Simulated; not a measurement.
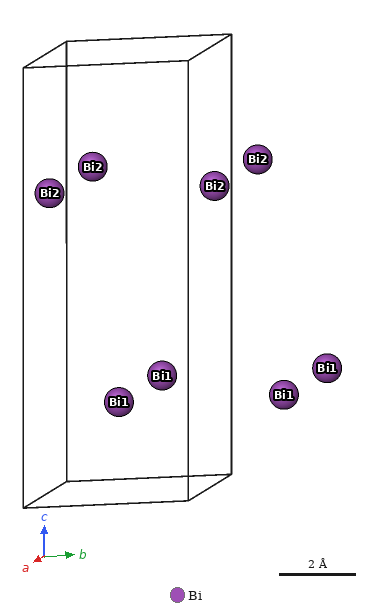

Reference structure: a symmetric starting cell of Bi. Style: ball-and-stick. Shown: the cell of the calculation, repeated 2 × 2 × 1 with one cell outlined, slightly off an axis.

The calculation used DFT PBE, scalar-relativistic, plane waves, PAW. Set-up: plane-wave cutoff 420 eV; k-point mesh 12 × 12 × 4; occupations gaussian; smearing width 0.1 eV; no spin polarisation.

The variant: The cell is strained by +1.0 % along c and +2.5 % across it (volume +6.3 %), the atoms keeping their fractional coordinates. No relaxation follows. The starting cell wasn't computed here and needn't be at equilibrium, so the pressure needn't be due to the change alone.

The input:
```yaml
crystal:
  lattice:
    - [4.6546086373, 0.0, 0.0]
    - [-2.3273043187, 4.0310093247, 0.0]
    - [0.0, 0.0, 11.95284963]
  atoms:
    - { symbol: Bi, position: [0.3333333333, 0.6666666667, 0.25] }
    - { symbol: Bi, position: [0.6666666667, 0.3333333333, 0.75] }
basis:
  ecutwfc: 420
kpoints:
  mp_grid: { grid: [12, 12, 4] }
hamiltonian:
  xc: pbe
scf:
  occupations: { method: gaussian, width: 0.1 }
output:
  forces: true
  stress: true
  eigenvalues: true
```

Predict the response.

Answer. The pressure is −2.9 GPa (not all of it need come from the change, since the unchanged cell can be under pressure at this level too). The principal stresses (compression positive) are −0.3 GPa along c and −4.2 GPa across it. All forces vanish by symmetry. The space group stays P6_3/mmc (No. 194).

The changed structure in the same view:

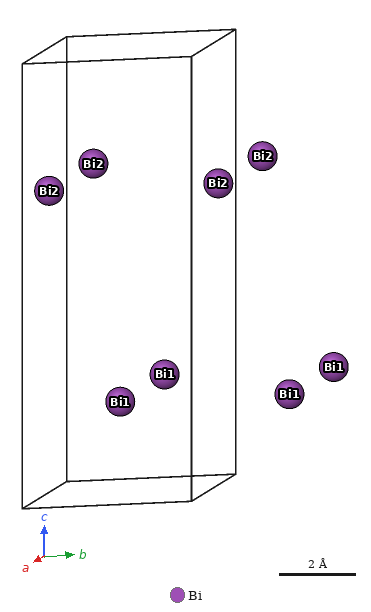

Timing: the PBE single point behind this (2 atoms in its input) needed 11 s on one thread (processor not recorded). The program was a development build.
